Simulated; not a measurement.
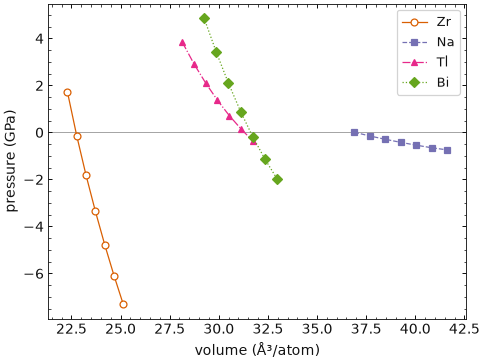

The figure shows the pressure against volume, with one curve for each element, for Bi, Na, Tl and Zr (all in space group Im-3m (No. 229)).

Method: all-electron LAPW DFT, no spin polarisation; energies at scaled volumes of the given cell, shape and fractions fixed, counted from the fit's minimum, third-order Birch-Murnaghan fit. Level: PBE.

| setting | value |
| --- | --- |
| occupations | Fermi–Dirac |
| smearing width | 0.05 eV |
| potentials | all electron LAPW, scalar relativistic |

Settings that differ: Zr: k mesh 10×10×10; Na: k mesh 9×9×9; Tl: k mesh 10×10×10; Bi: k mesh 9×9×9.

The numbers behind the figure:

Zr:
```csv
volume (Å³/atom),pressure (GPa)
22.30,1.73
22.77,-0.14
23.24,-1.82
23.72,-3.35
24.19,-4.77
24.67,-6.09
25.14,-7.32
```

Na:
```csv
volume (Å³/atom),pressure (GPa)
36.90,0.01
37.69,-0.15
38.47,-0.29
39.26,-0.42
40.04,-0.54
40.83,-0.65
41.61,-0.74
```

Tl:
```csv
volume (Å³/atom),pressure (GPa)
28.14,3.85
28.74,2.92
29.34,2.10
29.93,1.37
30.53,0.72
31.13,0.15
31.73,-0.36
```

Bi:
```csv
volume (Å³/atom),pressure (GPa)
29.25,4.87
29.87,3.42
30.49,2.09
31.12,0.88
31.74,-0.20
32.36,-1.15
32.98,-2.00
```

Limits of the calculation: the fit and the printed pressures may not fully agree, or the minimum may lie near the end of the range (Na); spin-orbit coupling left out, heavy elements (Tl, Bi).

Time and hardware: 4 timed runs behind this (PBE equation of state) took 6.1 to 42 s of wall time each, on one thread of various Arm Neoverse and Intel Xeon processors. The hosts were shared, so the times are rough. The program was a development build.
